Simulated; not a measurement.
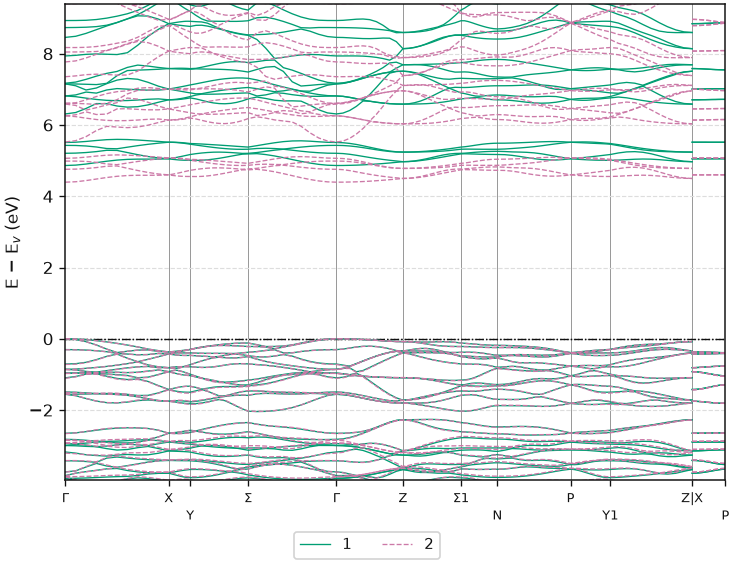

Band structures of SrWO$_{4}$, space group I4_1/a, 12 atoms in the primitive cell (a = 5.440 Å, c = 11.940 Å (tetragonal axes)), by two methods on the same cell. Each is counted from its own valence-band top.

Q: Which curve is which? The methods: r2SCAN, PBEsol.

A: 1 is r2SCAN; 2 is PBEsol. r2SCAN gives a gap of 4.86 eV along the path and PBEsol gives a gap of 4.39 eV along the path.

Settings. r2SCAN: built-in PAW, no spin polarisation, no spin-orbit coupling, 7×7×7 k mesh, 500 eV cutoff, Fermi-Dirac smearing of 0.05 eV. PBEsol: built-in PAW, no spin polarisation, no spin-orbit coupling, 7×7×7 k mesh, 420 eV cutoff, Fermi-Dirac smearing of 0.05 eV.

In reduced coordinates of the cell that was run, X is (0, 0, 0.5), Y is (−0.104, 0.104, 0.5), Σ is (−0.302, 0.302, 0.302), Z is (0.5, 0.5, −0.5), Σ1 is (0.302, 0.698, −0.302), N is (0, 0.5, 0), P is (0.25, 0.25, 0.25) and Y1 is (0.5, 0.5, −0.104). Bands are joined in order of energy. Spin-orbit coupling is left out, which matters for W. The PAW data sets were made with another functional. LDA, GGA and most meta-GGA functionals understate gaps. The cell is a database's computed one.

Wall-clock times with 12 atoms in the input: r2SCAN band structure, 49 s on 4 threads of Intel Xeon Platinum 8259CL (Skylake/Cascade Lake); PBEsol band structure, 83 s on 4 threads of AMD EPYC 7571. Each time covers all that its run computed. The hosts were shared with other jobs. The program was a development build.
